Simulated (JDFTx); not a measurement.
# Geometry relaxation, with input and output: GaP

System: GaP (I-4m2, 2 atoms in the cell).
Method: Kohn-Sham DFT of a periodic cell, PBEsol, PseudoDojo-SR-PBEsol-0.4.1-standard, no spin polarisation (JDFTx 1.7.0 (patched build)).

The structure derives from an entry of the Crystallography Open Database. It belongs to a series of runs on one base structure; here: relaxed cell strained by 0.01 in Voigt component 1.

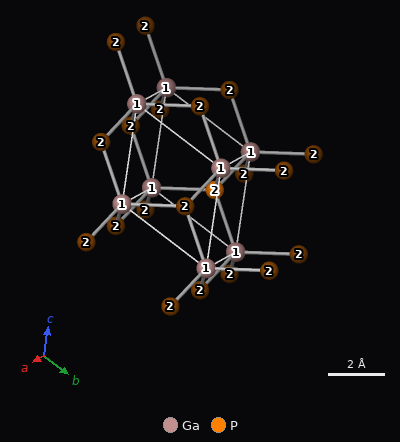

Fig. 1: The structure as given in the input (ball-and-stick view of the reduced cell, seen slightly off an axis; neighbours outside the cell are drawn fainter; atoms are numbered from 1 in the order of the input).

Input
```
lattice \
    0.0000000000     5.1912787947     5.1912787947 \
    5.1398799948     0.0000000000     5.1398799948 \
    5.1398799948     5.1398799948     0.0000000000
coords-type Lattice
ion Ga     0.0000000000     0.0000000000     0.0000000000 1
ion P      0.7499999900     0.7499999900     0.7499999900 1

ion-species pseudo/Ga.upf
ion-species pseudo/P.upf
elec-cutoff 40 320
elec-ex-corr gga-PBEsol
kpoint-folding 6 6 6
elec-smearing Fermi 0.0018374661
elec-n-bands 15
electronic-SCF nIterations 100 energyDiffThreshold 1e-10
electronic-minimize nIterations 30 energyDiffThreshold 1e-7
forces-output-coords Cartesian
ionic-minimize nIterations 20 energyDiffThreshold 1e-8 knormThreshold 2e-5

dump-name run.$VAR
dump End Ecomponents EigStats BandEigs Kpoints Forces Stress ElecDensity Dtot KEdensity
```

Machine: 1 thread of Intel Xeon @ 2.50GHz (Skylake/Cascade Lake), 16 GiB of memory available, shared host.

Launch command:
```bash
jdftx -c 1 -i GaP.in -o GaP.out
```

Output
```
*************** JDFTx 1.7.0 (patched build) ***************

Input parsed successfully to the following command list (including defaults):
[... the input with its defaults ...]

---------- Setting up symmetries ----------

Non-trivial transmission matrix:
[   1   0   0  ]
[   0   1   0  ]
[   0  -1   1  ]
with reduced lattice vectors:
[      0.000000      0.000000      5.191279  ]
[      5.139880     -5.139880      5.139880  ]
[      5.139880      5.139880      0.000000  ]

Found 16 point-group symmetries of the bravais lattice
Found 8 space-group symmetries with basis
Applied RMS atom displacement 8.93231e-08 bohrs to make symmetries exact.

---------- Initializing the Grid ----------
R =
[            0      5.19128      5.19128  ]
[      5.13988            0      5.13988  ]
[      5.13988      5.13988            0  ]
unit cell volume = 274.29
G =
[  -0.605167   0.611219   0.611219  ]
[   0.605167  -0.611219   0.611219  ]
[   0.605167   0.611219  -0.611219  ]
Minimum fftbox size, Smin = [  60  60  60  ]
Chosen fftbox size, S = [  60  60  60  ]

---------- Initializing tighter grid for wavefunction operations ----------
R =
[            0      5.19128      5.19128  ]
[      5.13988            0      5.13988  ]
[      5.13988      5.13988            0  ]
unit cell volume = 274.29
G =
[  -0.605167   0.611219   0.611219  ]
[   0.605167  -0.611219   0.611219  ]
[   0.605167   0.611219  -0.611219  ]
Minimum fftbox size, Smin = [  44  44  44  ]
Chosen fftbox size, S = [  48  48  48  ]

---------- Exchange Correlation functional ----------
Initalized PBEsol GGA exchange.
Initalized PBEsol GGA correlation.

---------- Setting up pseudopotentials ----------
Width of ionic core gaussian charges (only for fluid interactions / plotting) set to 0

Reading pseudopotential file 'pseudo/Ga.upf':
  'Ga' pseudopotential, 'PBESOL' functional
  Generated using ONCVPSP code by D. R. Hamann
  13 valence electrons, 3 orbitals, 6 projectors, 1001 radial grid points, with lMax = 2
    3D    l: 2   occupation: 10.0   eigenvalue: -0.704192
    4S    l: 0   occupation:  2.0   eigenvalue: -0.329374
    4P    l: 1   occupation:  1.0   eigenvalue: -0.094479
  Core radius for overlap checks: 1.84 bohrs.

Reading pseudopotential file 'pseudo/P.upf':
  'P' pseudopotential, 'PBESOL' functional
  Generated using ONCVPSP code by D. R. Hamann
  5 valence electrons, 2 orbitals, 6 projectors, 1001 radial grid points, with lMax = 2
    3S    l: 0   occupation:  2.0   eigenvalue: -0.511448
    3P    l: 1   occupation:  3.0   eigenvalue: -0.201377
  Core radius for overlap checks: 1.66 bohrs.

Initialized 2 species with 2 total atoms.

Folded 1 k-points by 6x6x6 to 216 k-points.

---------- Setting up k-points, bands, fillings ----------
Adding inversion symmetry to k-mesh for non-inversion-symmetric unit cell.
Reduced to 30 k-points under symmetry.
Computing the number of bands and number of electrons
Calculating initial fillings.
nElectrons:  18.000000   nBands: 15   nStates: 30

----- Setting up reduced wavefunction bases (one per k-point) -----
average nbasis = 3314.931 , ideal nbasis = 3314.319

---------- Setting up ewald sum ----------
Optimum gaussian width for ewald sums = 2.342194 bohr.
Real space sum over 1331 unit cells with max indices [  5  5  5  ]
Reciprocal space sum over 2197 terms with max indices [  6  6  6  ]

---------- Allocating electronic variables ----------
Initializing wave functions:  linear combination of atomic orbitals
Note: number of bands (15) exceeds available atomic orbitals (13)
Ga pseudo-atom occupations:   s ( 2 )  p ( 1 )  d ( 10 )
P pseudo-atom occupations:   s ( 2 )  p ( 3 )
	FillingsUpdate:  mu: +0.321977391  nElectrons: 18.000000
LCAOMinimize: Iter:   0  F: -73.7405504269482037  |grad|_K:  2.166e-03  alpha:  1.000e+00
	FillingsUpdate:  mu: +0.310375552  nElectrons: 18.000000
LCAOMinimize: Iter:   1  F: -73.7485409102333165  |grad|_K:  5.015e-05  alpha:  4.903e-01  linmin: -2.071e-01  cgtest:  6.163e-01
LCAOMinimize: Encountered beta<0, resetting CG.
	FillingsUpdate:  mu: +0.310271456  nElectrons: 18.000000
LCAOMinimize: Iter:   2  F: -73.7485467823077130  |grad|_K:  1.522e-05  alpha:  6.910e-01  linmin: -8.727e-04  cgtest:  1.286e-02
	FillingsUpdate:  mu: +0.310372196  nElectrons: 18.000000
LCAOMinimize: Iter:   3  F: -73.7485472856075148  |grad|_K:  7.765e-07  alpha:  6.427e-01  linmin: -1.057e-03  cgtest: -7.910e-02
	FillingsUpdate:  mu: +0.310369877  nElectrons: 18.000000
LCAOMinimize: Iter:   4  F: -73.7485472874994059  |grad|_K:  1.150e-07  alpha:  9.289e-01  linmin: -8.742e-05  cgtest: -5.139e-03
LCAOMinimize: Converged (|Delta F|<1.000000e-06 for 2 iters).

-------- Electronic minimization -----------
Will mix electronic density at each iteration.
	FillingsUpdate:  mu: +0.310369877  nElectrons: 18.000000
	FillingsUpdate:  mu: +0.297010836  nElectrons: 18.000000
SCF: Cycle:  0   F: -73.793441745598258   dF: -4.489e-02   |Residual|: 5.217e-02   |deigs|: 1.696e-01
	FillingsUpdate:  mu: +0.298187721  nElectrons: 18.000000
SCF: Cycle:  1   F: -73.794634250863083   dF: -1.193e-03   |Residual|: 2.934e-02   |deigs|: 7.237e-03
	FillingsUpdate:  mu: +0.301447892  nElectrons: 18.000000
SCF: Cycle:  2   F: -73.794859587798754   dF: -2.253e-04   |Residual|: 3.807e-03   |deigs|: 5.211e-03
	FillingsUpdate:  mu: +0.301635671  nElectrons: 18.000000
SCF: Cycle:  3   F: -73.794866300178569   dF: -6.712e-06   |Residual|: 1.795e-03   |deigs|: 6.162e-04
	FillingsUpdate:  mu: +0.302130044  nElectrons: 18.000000
SCF: Cycle:  4   F: -73.794868400477540   dF: -2.100e-06   |Residual|: 5.613e-04   |deigs|: 7.108e-04
	FillingsUpdate:  mu: +0.302105036  nElectrons: 18.000000
SCF: Cycle:  5   F: -73.794868766746205   dF: -3.663e-07   |Residual|: 2.372e-04   |deigs|: 2.351e-04
	FillingsUpdate:  mu: +0.302128024  nElectrons: 18.000000
SCF: Cycle:  6   F: -73.794868900951514   dF: -1.342e-07   |Residual|: 3.079e-05   |deigs|: 2.107e-04
	FillingsUpdate:  mu: +0.302124724  nElectrons: 18.000000
SCF: Cycle:  7   F: -73.794868942184578   dF: -4.123e-08   |Residual|: 2.137e-05   |deigs|: 1.913e-04
	FillingsUpdate:  mu: +0.302126816  nElectrons: 18.000000
SCF: Cycle:  8   F: -73.794868961178409   dF: -1.899e-08   |Residual|: 5.826e-06   |deigs|: 3.143e-04
	FillingsUpdate:  mu: +0.302126530  nElectrons: 18.000000
SCF: Cycle:  9   F: -73.794868966814619   dF: -5.636e-09   |Residual|: 4.190e-06   |deigs|: 3.020e-04
	FillingsUpdate:  mu: +0.302126708  nElectrons: 18.000000
SCF: Cycle: 10   F: -73.794868970054495   dF: -3.240e-09   |Residual|: 2.127e-06   |deigs|: 3.994e-04
	FillingsUpdate:  mu: +0.302126630  nElectrons: 18.000000
SCF: Cycle: 11   F: -73.794868970829654   dF: -7.752e-10   |Residual|: 1.039e-06   |deigs|: 1.793e-04
	FillingsUpdate:  mu: +0.302126652  nElectrons: 18.000000
SCF: Cycle: 12   F: -73.794868971365247   dF: -5.356e-10   |Residual|: 8.526e-07   |deigs|: 2.961e-04
	FillingsUpdate:  mu: +0.302126673  nElectrons: 18.000000
SCF: Cycle: 13   F: -73.794868971464979   dF: -9.973e-11   |Residual|: 1.122e-06   |deigs|: 1.314e-04
	FillingsUpdate:  mu: +0.302126637  nElectrons: 18.000000
SCF: Cycle: 14   F: -73.794868971534569   dF: -6.959e-11   |Residual|: 1.361e-06   |deigs|: 1.533e-04
SCF: Converged (|Delta E|<1.000000e-10 for 2 iters).

Setting wave functions to eigenvectors of Hamiltonian

# Stress tensor in Cartesian coordinates [Eh/a0^3]:
[   4.5513e-05            0            0  ]
[            0  1.98062e-05            0  ]
[            0            0  1.98062e-05  ]

# Ionic positions in lattice coordinates:
ion Ga  -0.000000005000000  -0.000000005000000  -0.000000005000000 1
ion P   0.749999995000000   0.749999995000000   0.749999995000000 1

# Forces in Cartesian coordinates:
force Ga  -0.000000000000000  -0.000000000000000   0.000000000000000 1
force P  -0.000000000000000  -0.000000000000000   0.000000000000000 1

# Energy components:
   Eewald =      -48.1740106690438594
       EH =       26.1295304549793386
     Eloc =      -66.6466754399612995
      Enl =      -37.0216742242883186
      Exc =      -22.7599950397273858
 Exc_core =        9.5067580748378830
       KE =       65.1711978722870384
-------------------------------------
     Etot =      -73.7948689709165961
       TS =        0.0000000006179730
-------------------------------------
        F =      -73.7948689715345694

IonicMinimize: Iter:   0  F: -73.794868971534569  |grad|_K:  0.000e+00
IonicMinimize: Converged (|grad|_K<2.000000e-05).

#--- Lowdin population analysis ---
# oxidation-state Ga +0.091
# oxidation-state P -0.047

Dumping 'run.eigStats' ...
	eMin: -0.265230 at state 28 ( [ +0.500000 +0.000000 +0.500000 ] spin 0 )
	HOMO: +0.275386 at state 0 ( [ +0.000000 +0.000000 +0.000000 ] spin 0 )
	mu  : +0.302127
	LUMO: +0.329811 at state 28 ( [ +0.500000 +0.000000 +0.500000 ] spin 0 )
	eMax: +0.740419 at state 12 ( [ +0.000000 +0.500000 +0.500000 ] spin 0 )
	HOMO-LUMO gap: +0.054425
	Optical gap  : +0.061774 at state 0 ( [ +0.000000 +0.000000 +0.000000 ] spin 0 )
Done!
```

Key numbers

```csv
quantity,value
outcome,converged
space group (tolerance 0.01 Å),I-4m2 (119)
electrons treated,18
free energy,−2008.0607 eV
gap on the k-point mesh,1.48 eV
pressure,−0.83 GPa
final volume,40.65 Å³
largest force (length of the vector),under 0.001 eV/Å
wall time,100 s
peak memory,0.14 GiB
```
